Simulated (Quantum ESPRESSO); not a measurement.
# Energy of NiSi along an even scaling of the cell

System: NiSi (4 atoms in the cell).
Method: Kohn-Sham DFT of a periodic cell, PBEsol, GBRV 1.5 PBEsol, spin-polarised (Quantum ESPRESSO 7.5).

The 7 runs differ only in the geometry, by an even scaling of the cell at fixed fractional positions. The structure derives from a Materials Project entry.

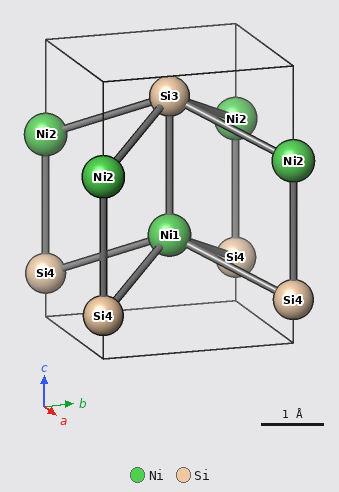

Figure 1. The structure of run 4 (ball-and-stick view of the cell of the calculation, seen slightly off an axis; atoms are numbered from 1 in the order of the input). An atom can appear more than once, as a periodic image.

**Input of run 4**
```
&CONTROL
  calculation = 'scf'
  prefix = 'pwscf'
  outdir = './tmp'
  pseudo_dir = './pseudo'
  tstress = .true.
  disk_io = 'nowf'
/
&SYSTEM
  ibrav = 0
  nat = 4
  ntyp = 2
  ecutwfc = 45
  ecutrho = 360
  nbnd = 34
  occupations = 'smearing'
  smearing = 'fd'
  degauss = 0.00367493
  nspin = 2
  starting_magnetization(1) = 0.0556
  starting_magnetization(2) = 0
/
&ELECTRONS
  conv_thr = 8d-10
  electron_maxstep = 120
  mixing_beta = 0.3
/
ATOMIC_SPECIES
Ni    58.6934 ni_pbesol_v1.4.uspp.F.UPF
Si    28.0850 si_pbesol_v1.uspp.F.UPF
CELL_PARAMETERS angstrom
   2.9427706600    0.0000000000    0.0000000000
   0.0000000000    3.2803255400    0.0000000000
   0.0000000000    0.0000000000    4.6774467600
ATOMIC_POSITIONS crystal
Ni     0.5000000000    0.5000000000    0.3424955900
Ni     0.0000000000    0.0000000000    0.6575044100
Si     0.5000000000    0.5000000000    0.8431431600
Si     0.0000000000    0.0000000000    0.1568568400
K_POINTS automatic
8 7 5 0 0 0
```

Command:
```bash
OMP_NUM_THREADS=1 mpirun -n 2 pw.x -nk 2 -in pw.in > pw.out
```

Run 5 differs from it as follows:
```diff
-   2.9427706600    0.0000000000    0.0000000000
-   0.0000000000    3.2803255400    0.0000000000
-   0.0000000000    0.0000000000    4.6774467600
+   2.9622597754    0.0000000000    0.0000000000
+   0.0000000000    3.3020501833    0.0000000000
+   0.0000000000    0.0000000000    4.7084241314
```

**Results, with one run withheld**

| run | volume per atom (Å³) | free energy per atom, from the lowest run given (meV) | pressure (GPa) |
| --- | --- | --- | --- |
| 1 | 10.611 | 30.12 | 14.58 |
| 2 | 10.837 | 13.17 | 9.22 |
| 3 | 11.062 | 3.39 | 4.43 |
| 4 | 11.288 | 0.00 | 0.14 |
| 5 | 11.514 | ? | ? |
| 6 | 11.740 | 9.83 | −7.17 |
| 7 | 11.965 | 21.90 | −10.21 |

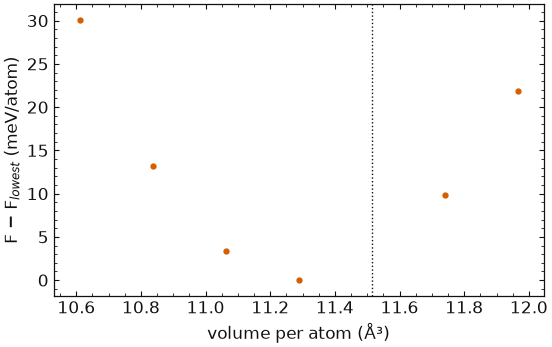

Figure 2. Free energy per atom of the runs given; the dotted line marks run 5.

What should run 5 give?

A cubic polynomial in V^(−2/3) (the Birch–Murnaghan form), fitted to the 6 runs given, misses them by at most 0.01 meV per atom. With x = V^(−2/3) − 0.19937 Å⁻², it reads F = 0.26374 + 686.43 x + 4.0823e+05 x² + 4.7064e+05 x³ (meV per atom). At run 5 it gives 2.33 meV per atom, and the run itself gives 2.35. The slope of the fit gives a pressure −dF/dV of −3.56 GPa there, and the run prints −3.70 GPa. The two needn't agree exactly: the fit is approximate, and the printed stress is taken on a finite basis. The fit has its minimum at 11.305 Å³ per atom, where V d²F/dV² gives 202 GPa. Cell shape and fractional positions are held, so this is the stiffness under even scaling; the relaxed bulk modulus wasn't computed.

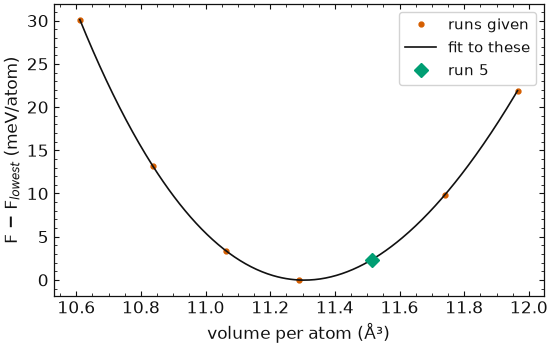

Figure 3. The fit and the withheld run.

**Some lines of the output (run 5)**
```
[...]
     total energy              =    -705.45400059 Ry
     total energy              =    -705.45015632 Ry
     total energy              =    -705.45279862 Ry
     total energy              =    -705.45273101 Ry
     total energy              =    -705.45276505 Ry
     total energy              =    -705.45276839 Ry
     total energy              =    -705.45277046 Ry
     total energy              =    -705.45277068 Ry
     total energy              =    -705.45277070 Ry
     the Fermi energy is    15.6762 ev
!    total energy              =    -705.45277070 Ry
     The total energy is F=E-TS. E is the sum of the following terms:
     Computing stress (Cartesian axis) and pressure
          total   stress  (Ry/bohr**3)                   (kbar)     P=      -37.05
```

Run times: 7 timed runs behind this (PBEsol single point; inputs of 4 atoms) took 67 to 79 s of wall time each (median 73 s), on 2 MPI ranks of AMD EPYC 7R43 (Zen 3). The hosts were shared with other jobs, which can slow a run.
